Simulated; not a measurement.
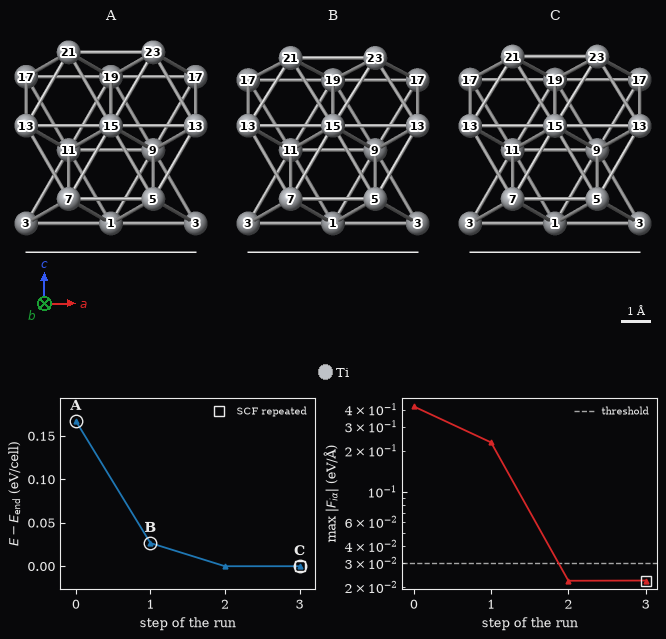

Frames of a constrained relaxation of a slab of composition Ti (cut from the P6_3/mmc phase), marked on the history of the run. A ball-and-stick model of the cell of the calculation, outlined in the plane, without the vacuum, seen along the b axis.

Case: clean slab, lower planes held. The slab is the (1 0 0) face of Ti. 12 atoms are held fixed.

Level of theory: DFT PBE, scalar-relativistic, plane waves, PAW. (plane-wave cutoff 420 eV; k-point mesh 3 × 2 × 1; occupations gaussian; smearing width 0.1 eV; no spin polarisation; dipole correction; atoms relaxed in a fixed cell; force threshold 0.03 eV/Å; at most 70 steps)

Describe the path.

The energy falls by 0.167 eV per cell of the calculation in 2 accepted moves (3 points after the start). The largest force component left free by the constraints goes from 0.42 to 0.022 eV/Å. 1 step only repeated the SCF at the same geometry. The largest moves, 0.15 Å, are those of Ti atoms. The cell doesn't change. Near-neighbour distances that change, for instance: Ti–Ti 2.938 → 2.817 Å, Ti–Ti 2.938 → 2.853 Å, Ti–Ti 2.878 → 2.825 Å, Ti–Ti 2.878 → 2.864 Å. The run took 59 s on 4 threads of Intel(R) Xeon(R) 6975P-C (Granite Rapids), with other jobs on the host, peak memory 3.1 GiB. From step 0 to 1: Ti atoms move most (0.20 Å), energy −0.141 eV per cell of the calculation. From step 1 to 3: Ti atoms move most (0.05 Å), energy −26.7 meV per cell of the calculation.
